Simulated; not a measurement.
## Electronic structure of Si15BC16 (cell charge −1, with a compensating background) (cell with a defect) in real space

```yaml
crystal:
  lattice:
    - [3.07804, -5.33132, 0.00000]
    - [-6.15607, 0.00000, 0.00000]
    - [0.00000, 0.00000, -10.07570]
  atoms:
    - { symbol: B, position: [0.33417, 0.16593, 0.06208] }
    - { symbol: Si, position: [0.83372, 0.16512, 0.06108] }
    - { symbol: Si, position: [0.33507, 0.66640, 0.06111] }
    - { symbol: Si, position: [0.83374, 0.66642, 0.06106] }
    - { symbol: Si, position: [0.16801, 0.33229, 0.56233] }
    - { symbol: Si, position: [0.66667, 0.33227, 0.56235] }
    - { symbol: Si, position: [0.16800, 0.83362, 0.56236] }
    - { symbol: Si, position: [0.66751, 0.83270, 0.56233] }
    - { symbol: Si, position: [0.00573, 0.00177, 0.30742] }
    - { symbol: Si, position: [0.49856, 0.00177, 0.30745] }
    - { symbol: Si, position: [0.00088, 0.49936, 0.31118] }
    - { symbol: Si, position: [0.49848, 0.49449, 0.30742] }
    - { symbol: Si, position: [0.00080, 0.49930, 0.81270] }
    - { symbol: Si, position: [0.49948, 0.49668, 0.81746] }
    - { symbol: Si, position: [0.00341, 0.00064, 0.81748] }
    - { symbol: Si, position: [0.49949, 0.00067, 0.81749] }
    - { symbol: C, position: [0.33420, 0.16593, 0.23842] }
    - { symbol: C, position: [0.83453, 0.16663, 0.25020] }
    - { symbol: C, position: [0.33365, 0.66570, 0.25023] }
    - { symbol: C, position: [0.83450, 0.66571, 0.25020] }
    - { symbol: C, position: [0.16775, 0.33240, 0.75040] }
    - { symbol: C, position: [0.66696, 0.33242, 0.75043] }
    - { symbol: C, position: [0.16771, 0.83317, 0.75045] }
    - { symbol: C, position: [0.66740, 0.83263, 0.75325] }
    - { symbol: C, position: [0.50050, 0.99983, 0.49820] }
    - { symbol: C, position: [0.00173, 0.99986, 0.49819] }
    - { symbol: C, position: [0.50043, 0.49850, 0.49818] }
    - { symbol: C, position: [0.00088, 0.49938, 0.49999] }
    - { symbol: C, position: [0.01803, 0.00791, 0.00446] }
    - { symbol: C, position: [0.49215, 0.00795, 0.00447] }
    - { symbol: C, position: [0.00087, 0.49932, 0.99937] }
    - { symbol: C, position: [0.49221, 0.48205, 0.00446] }
```

These are results of DFT PBEsol, scalar-relativistic, plane waves, PAW, not measurements.

The density is the valence pseudo-density of a PAW calculation; it isn't the true density close to the nuclei.

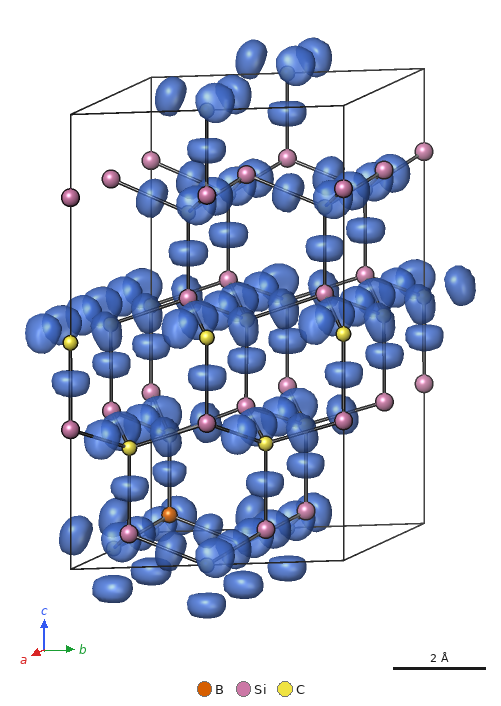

Figure 1. Isosurface of the ELF at 0.85 (blue), seen slightly off an axis. Only the valence region is drawn (cores and ρ < 0.01 e/Å³ removed). Sticks mark near contacts.

Q: What do the ELF domains correspond to?

A: The surface consists of four regions between bonded B–C atoms (shared pairs) and 60 regions between bonded C–Si atoms (shared pairs), counted in one cell of 32 atoms. Any copies at cell faces, edges or corners count once. Profiles from the grid: B–C (1.78 Å): the ELF peaks at about 0.95 between the atoms (a covalent bond). Si–C (1.88 Å): the ELF peaks at about 0.95 between the atoms, as expected for a shared electron pair.

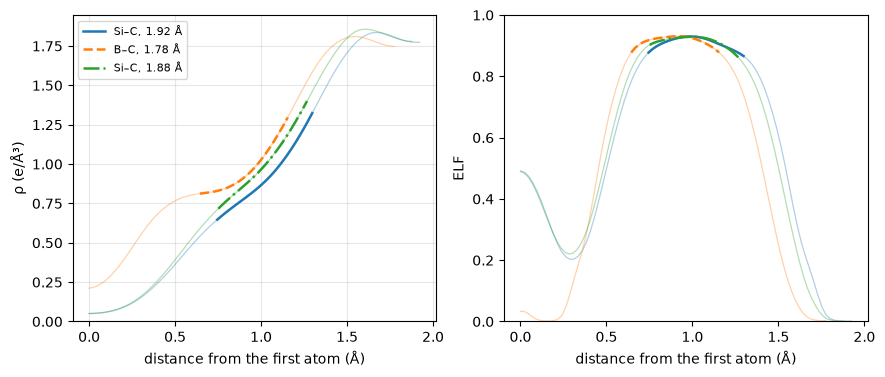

Figure 2. Valence electron density and ELF along straight lines between neighbouring atoms. Thin, pale parts lie inside the atomic spheres.

Q: What kind of bonding do the profiles show?

A: Si–C (1.92 Å): ρ at the midpoint is about 0.83 e/Å³; the ELF peaks at about 0.95 between the atoms, as expected for a shared electron pair.
B–C (1.78 Å): the density is about 0.9 e/Å³ at the midpoint; the ELF peaks at about 0.95 between the atoms: localised, covalent bonding.
Si–C (1.88 Å): ρ at the midpoint is about 0.9 e/Å³; the ELF peaks at about 0.95 between the atoms: a shared electron pair.

Q: Does the calculation give a band gap?

A: It is gapped, with a Kohn–Sham gap of 1.8 eV on the k-point mesh (the band edges may lie off the mesh, which would make the gap smaller).

The PBEsol relaxation behind this (32 atoms in its input) took 23 s on 4 threads of AMD EPYC (Zen 3), with a peak memory of 1.1 GiB. The command was `dft run input.yaml --threads 4 --pin off --max-ram 8192MiB --backend cpu --events-out ev --progress --plain --runs-dir out`. The host was shared, so the time is rough. The program was a development build.
